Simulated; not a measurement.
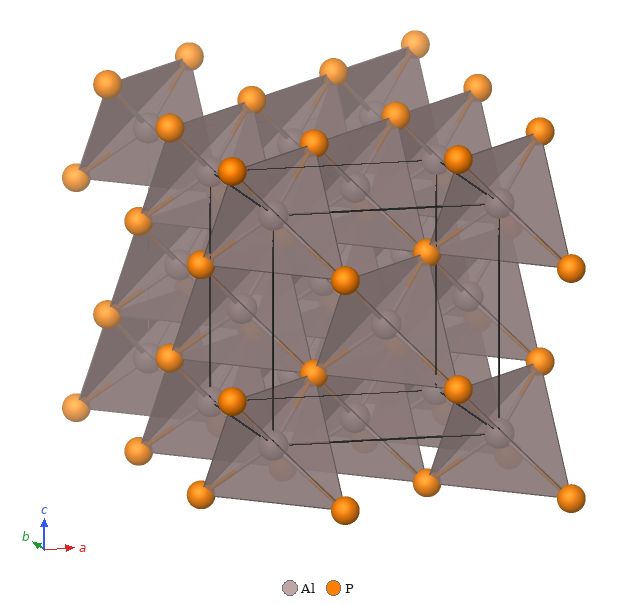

Polyhedral model, viewed slightly off an axis. The solid frame is a single conventional unit cell within a 1×2×1 block. Some atoms of the next cells are drawn as well. Cell: a = 5.250 Å, b = 5.250 Å, c = 5.250 Å, α = 90.00°, β = 90.00°, γ = 90.00°.

It has the composition AlP. It belongs to space group F-43m (No. 216) and has a face-centred cubic lattice. This arrangement goes by the name zinc blende (sphalerite type). The cell comprises 4 formula units: 4 Al, 4 P. The polyhedra are AlP4 tetrahedra; they share corners. About every Al there are four P in a tetrahedral arrangement at about 2.3 Å. About every P there are four Al in a tetrahedral arrangement at about 2.3 Å. The bonds build a three-dimensional framework.

The starting point was a structure as deposited in the Crystallography Open Database. It was relaxed with the program, DFT PBE, scalar-relativistic, plane waves, PAW under a constraint or pressure on the cell, so some stress remains.

At this level of theory the cell isn't at rest (compressed, at 16 GPa), so its distances can differ from those at equilibrium, the more so the softer the solid.

The PBE cell relaxation behind this (2 atoms in its input) took 6.6 s (wall time) on one thread of Intel Xeon at 2.5 GHz (Skylake/Cascade Lake), with a peak memory of 0.32 GiB. The command was `dft run input.yaml --threads 1 --pin off --max-ram 3072MiB --backend cpu --events-out ev --progress --plain --runs-dir out`. The host was shared, and the program was a development build.
